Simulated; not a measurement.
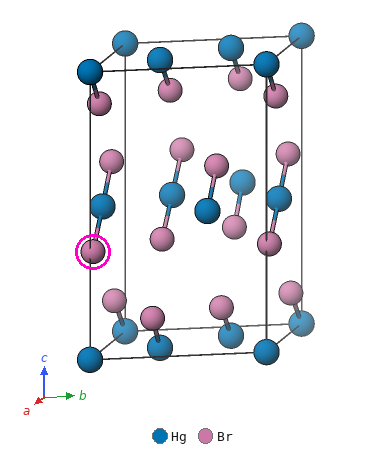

An orthographic ball-and-stick view of the structure, slightly off an axis. Thin lines show the unit cell, with boundary atoms drawn in all their periodic places.

The composition is HgBr₂.

> To which atoms is each Hg bonded?

Two Br in a linear arrangement.

> What element is marked by the ring, and how is it coordinated?

It is a bromine atom, bonded to one Hg.

> What extended units do the bonds make?

The bonds build separate HgBr2 groups.

Starting structure: a structure as deposited in the Crystallography Open Database. The cell is a frame of a molecular-dynamics run on it. It was the input of a calculation with the program.

At this level of theory the cell isn't at rest (force components up to 1.0 eV/Å), so its distances can differ from those at equilibrium, the more so the softer the solid.
